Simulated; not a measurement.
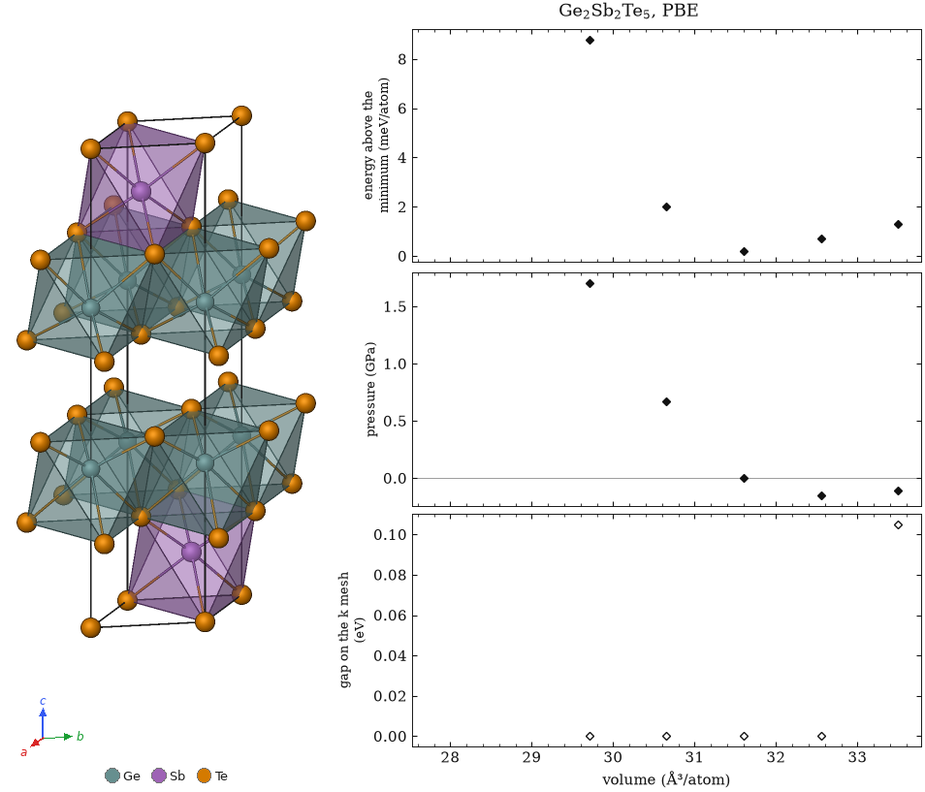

The figure shows the energy above the minimum, pressure and gap on the k mesh against volume for Ge₂Sb₂Te₅, space group P-3m1 (No. 164). The conventional cell is drawn beside the plot.

The given structure:
```xyz
9
Lattice="4.2638 0.0000 0.0000 -2.1319 3.6926 0.0000 0.0000 0.0000 18.0657" Properties=species:S:1:pos:R:3 pbc="T T T"
Ge    0.0000    0.0000    5.9993
Ge    0.0000    0.0000   12.0664
Sb    0.0000    2.4617    2.0281
Sb    2.1319    1.2309   16.0377
Te    0.0000    0.0000    0.0000
Te    0.0000    2.4617   14.2913
Te    2.1319    1.2309    3.7745
Te    0.0000    2.4617    7.4143
Te    2.1319    1.2309   10.6515
```

Calculation: third-order Birch-Murnaghan fit to density functional energies at scaled volumes of the given relaxed cell, shape and atoms relaxed at each volume (as far as symmetry leaves them free); energies count from the fitted minimum; plane waves with PAW datasets, Γ-centred k mesh. Level: PBE, no spin polarisation.

| setting | value |
| --- | --- |
| wave cutoff | 420 eV |
| k mesh | 12×12×2 |
| occupations | Gaussian |
| smearing width | 0.1 eV |

The points at volume 27.812 Å³/atom and 28.760 Å³/atom are left out of the plot. What values does the calculation give there?

```json
{"volume (Å³/atom)": "27.812", "energy above the minimum (meV/atom)": "46.1", "pressure (GPa)": "4.85", "gap on the k mesh (eV)": "0.000"}
{"volume (Å³/atom)": "28.760", "energy above the minimum (meV/atom)": "22.8", "pressure (GPa)": "3.08", "gap on the k mesh (eV)": "0.000"}
```

Keep in mind: a crossing between the sampled k points may be missed; pressure derivative unusual; weakly bound, no dispersion correction.

Wall-clock times with 9 atoms in the input, where recorded: PBE cell relaxation, 69 s on 4 threads of AMD EPYC 7R43 (Zen 3); PBE fixed-volume relaxation (6 runs), 1.9 to 3.7 min each on 2 threads of Intel Xeon Platinum 8375C (Ice Lake). Launch command of the longest: `dft run input.yaml --threads 2 --pin off --max-ram 5120MiB --backend cpu --events-out ev --progress --plain --runs-dir out`. Each time covers all that its run computed. The hosts were shared, so the times are rough. The program was a development build.
